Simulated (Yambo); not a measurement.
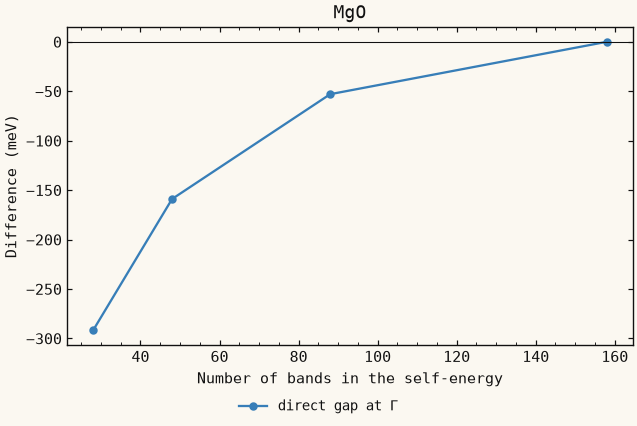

G0W0 gaps of rocksalt MgO, space group Fm-3m, 2 atoms in the primitive cell (cubic a = 4.194 Å) as the number of bands in the self-energy is raised, all else fixed. The plot shows differences from the last run. Method: PBEsol, PseudoDojo 0.4.1 SR PBEsol standard, no spin polarisation, no spin-orbit coupling, 6×6×6 k mesh, 1143 eV cutoff, fixed occupations (Yambo); in the last run, G0W0 with frequency dependence of W plasmon pole, bands in the response 158, bands in the self-energy 158, cutoff of the response matrix 15 Ry and cutoff of exchange and Vxc 84 Ry.

Which number of bands in the self-energy is enough for 10 meV?

Answer. The direct gap at Γ starts −292 meV from the last run and still moves by 53 meV in the last step, from 88 to 158. This holds at the response cutoff of these runs; a larger one needs more bands.

```
number of bands in the self-energy  direct gap at Γ (eV)
                                28                 6.806
                                48                 6.939
                                88                 7.045
                               158                 7.098
```

The k mesh is coarse (spacing up to 0.43 Å⁻¹), so the values aren't converged. The cell is a database's computed one. The settings that aren't varied aren't converged either.

Cost: 4 timed runs behind this (inputs of 2 atoms) took 11 to 53 s of wall time each, on one thread of AMD EPYC 9R45 (Zen 5). The hosts were shared with other jobs, which can slow a run. The ground-state runs before Yambo's aren't counted.
